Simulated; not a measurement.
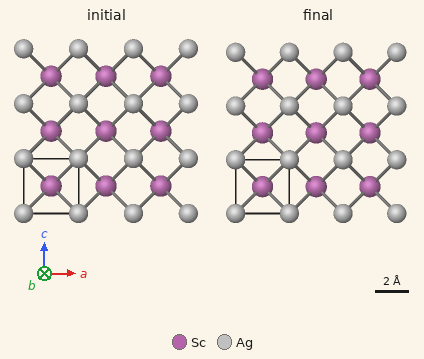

The structure of a crystal of ScAg (set up in Pm-3m) before (left) and after (right) a relaxation, at one scale.

The picture is a ball-and-stick view of the cell of the calculation, repeated 3 × 1 × 3 with one cell outlined, seen along the b axis.

Case: relaxed at 10 GPa.

The calculation used DFT PBE, scalar-relativistic, plane waves, PAW. Set-up: plane-wave cutoff 420 eV; k-point mesh 12 × 12 × 12; occupations fermi dirac; smearing width 0.15 eV; target pressure 10 GPa; no spin polarisation; cell and atoms relaxed; force threshold 0.001 eV/Å; at most 60 steps.

Q: Summarise the run.

A: The energy rises by 48.9 meV per atom in 3 accepted moves (5 points after the start). With the target pressure of 10 GPa, the enthalpy E + pV changes by −28.7 meV per atom. All forces vanish by symmetry, so only the cell relaxes. The pressure goes from 3.00 to 10.01 GPa. The line search rejected the trial step at point 1 of the run. The SCF was repeated once at an unchanged geometry on a basis and grid sized afresh for the cell, which shifted the energy by 0.4 meV per atom at most. No atom moves by more than 0.005 Å relative to the cell. The volume changes by −6.3 %, with a = b = c 3.401 → 3.327 Å (−2.2 %). Some distances before and after: Sc–Sc 3.401 → 3.327 Å, Ag–Sc 2.945 → 2.882 Å. The space group stays Pm-3m (No. 221). The run took roughly 19 core-seconds on a shared host.
